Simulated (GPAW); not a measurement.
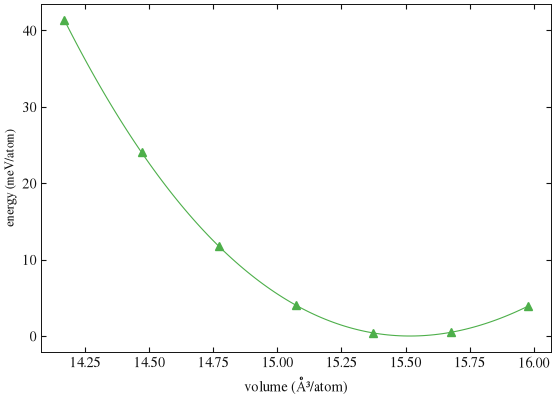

The picture above shows the energy against volume for CaNi₂, space group Fd-3m (No. 227).

The given structure:
```
Ni Ca
1.0
     0.00000    3.56266    3.56266
     3.56266    0.00000    3.56266
     3.56266    3.56266    0.00000
Ni Ca
4 2
Direct
  0.62500 0.62500 0.12500
  0.62500 0.12500 0.62500
  0.62500 0.62500 0.62500
  0.12500 0.62500 0.62500
  0.25000 0.25000 0.25000
  0.00000 0.00000 0.00000
```

How it was computed, with GPAW 26.7.0: PAW DFT in plane waves, on a grid or in atomic orbitals, collinear spins; energies at scaled volumes of the given cell, shape and fractions fixed, counted from the fit's minimum, third-order Birch-Murnaghan fit. Level: PW91, collinear spin.

k mesh 4×4×4; occupations Fermi–Dirac; smearing width 0.05 eV; potentials PAW data sets made by gpaw setup for the functional; wave cutoff 600 eV; program settings basis pw.

From this curve and the settings, what does the calculation give for the pressure at the same points?

The pressure falls from 10.62 GPa at volume 14.17 Å³/atom to −2.69 GPa at 15.98 Å³/atom, and changes sign near 15.51 Å³/atom.

```csv
volume (Å³/atom),pressure (GPa)
14.17,10.62
14.47,7.77
14.77,5.22
15.07,2.92
15.37,0.85
15.68,-1.01
15.98,-2.69
```

Note: coarse k mesh.

Time and hardware: the PW91 equation of state behind this (6 atoms in its input) took 7.2 min of wall time on one thread of Intel Xeon 6975P-C (Granite Rapids). The host was shared with other jobs.
